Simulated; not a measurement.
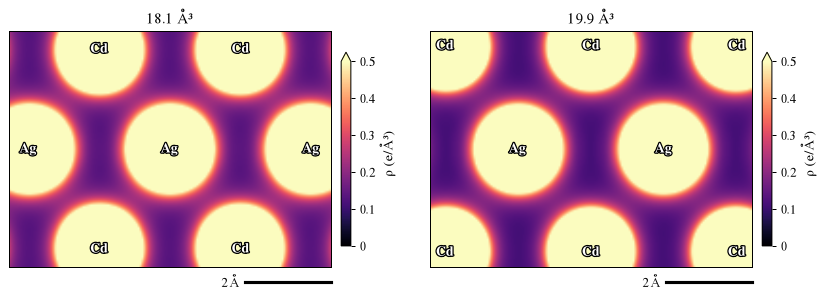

CdAg. The valence pseudo-density of cells scaled evenly to different volumes (given per atom above each panel), on the (101) plane of each (indices in the axes of the cell below), at one length scale and on one colour scale.

Computed without spin polarisation.

The calculation used an electronic-structure code, DFT PBEsol, scalar-relativistic, plane waves, PAW.

In a PAW calculation such maps are meaningful between the atoms, not at the nuclei.

The largest cell:

```yaml
crystal:
  lattice:
    - [3.41658, 0.00000, 0.00000]
    - [0.00000, 3.41658, 0.00000]
    - [0.00000, 0.00000, 3.41658]
  atoms:
    - { symbol: Cd, position: [0.50000, 0.50000, 0.50000] }
    - { symbol: Ag, position: [0.00000, 0.00000, 0.00000] }
```

| volume (Å³/atom) | Cd–Ag contact in the plane (Å) | ρ at its midpoint (e/Å³) | pressure (GPa) | 
| --- | --- | --- | --- |
| 18.13 | 2.866 | 0.226 | 0.0 | 
| 18.46 | 2.884 | ? | ? | 
| 19.94 | 2.959 | 0.192 | −7.0 | 

> What values belong in the row with question marks?

Over the known rows ln ρ falls by 1.75 per Å of Cd–Ag distance (the line through the two), which gives 0.219 e/Å³ at 2.884 Å; the calculation gives 0.219 e/Å³. For the pressure, a straight line in volume between the neighbouring rows gives −1.3 GPa; the calculation gives −1.7, lower because pressure rises ever faster on compression.

Wall-clock times with 2 atoms in the input: PBEsol single point (2 runs), 4.7 to 5 s each on one thread of Arm Neoverse V1; PBEsol cell relaxation, 16 s on one thread of Arm Neoverse V2. Launch command of the longest: `dft run input.yaml --threads 1 --pin off --max-ram 3072MiB --backend cpu --events-out ev --progress --plain --runs-dir out`. Each time covers all that its run computed. The hosts were shared, and the program was a development build.
